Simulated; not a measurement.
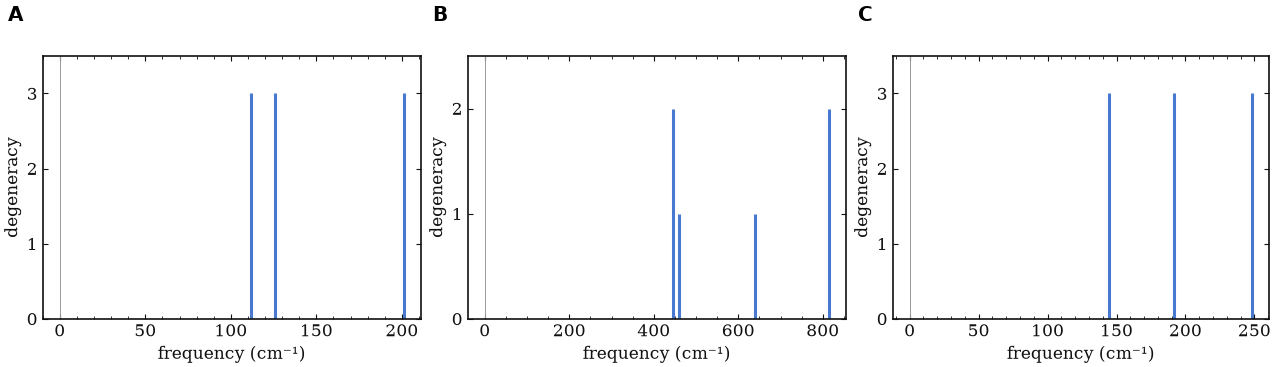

Each panel shows the zone-centre optical phonon frequencies (the three acoustic modes are left out) for one of these solids: Cu₃Pt, Pm-3m (No. 221), 12.0 Å³/atom; InPt₃, Pm-3m (No. 221), 15.3 Å³/atom; ScB₂, P6/mmm (No. 191), 9.4 Å³/atom.

How it was computed, with an electronic-structure code: harmonic phonon frequencies at the zone centre with atoms at rest in the given cell, without the long-range term of polar modes, the three translations left out, imaginary frequencies are negative; plane waves with PAW datasets, Γ-centred k mesh. Level: LDA, no spin polarisation.

> Which panel belongs to which solid?

A is InPt₃ (modes from 111.5 to 201.1 cm⁻¹); B is ScB₂ (modes from 444.7 to 814.2 cm⁻¹); C is Cu₃Pt (modes from 144.2 to 248.3 cm⁻¹).

For Cu₃Pt, limits of the calculation: metal sensitive to the k mesh.

For InPt₃, limits of the calculation: metal sensitive to the k mesh.

For ScB₂, limits of the calculation: metal sensitive to the k mesh.

Run times: 3 timed runs behind this (LDA phonon) needed 94 s to 6.3 min of wall time each, on one thread of various Arm Neoverse and Intel Xeon processors. The hosts were shared, and the program was a development build.
